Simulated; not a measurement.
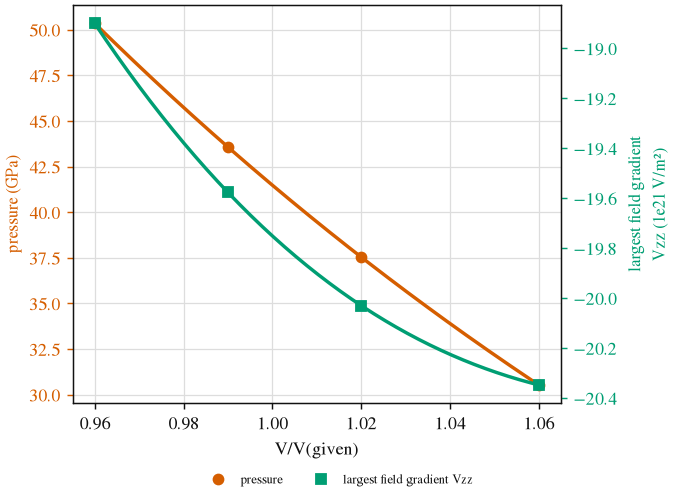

Plotted: pressure and largest field gradient Vzz against V/V(given) for La₂O₃, space group P321 (No. 150).

Cell as given: a = 3.930 Å, b = 3.930 Å, c = 6.120 Å, α = 90.00°, β = 90.00°, γ = 120.00°; 5 atoms.

How it was computed, with an electronic-structure code: periodic Kohn-Sham DFT of a crystal at fixed atoms, scaled to the stated factor times the given cell; pressure positive in compression. Level: PBE.

```tsv
setting	value
method	all-electron PAW
relativity	scalar
k mesh	6×6×4
occupations	Fermi–Dirac
smearing width	0.02 eV
nucleus	Gaussian
```

V(given) is 16.37 Å³/atom.

### What does the pressure do across the range?

It falls from 50.3 GPa at V/V(given) 0.96 to 30.5 GPa at 1.06.

### How does the largest field gradient Vzz vary with V/V(given)?

It falls from −18.900 1e21 V/m² at V/V(given) 0.96 to −20.348 1e21 V/m² at 1.06.

Note: field gradient without spin-orbit coupling on heavy atoms; no gap: field gradients move with the k mesh; no spin-orbit coupling on heavy atoms; the volumes run don't bracket the minimum of the energy, so any equilibrium value is extrapolated; the atomic fractions, and in a volume scan the shape, are frozen while scaling, which makes layered, chain and framework solids too stiff.

Time and hardware: 4 timed runs behind this (inputs of 5 atoms) took 18 to 22 s of wall time each, on 2 threads of Intel Xeon Platinum 8488C (Sapphire Rapids). Launch command: `dft run input.yaml --threads 2 --pin off --max-ram 6144MiB --backend cpu --events-out ev --progress --plain --runs-dir out`. The hosts were shared, so the times are rough. The program was a development build.
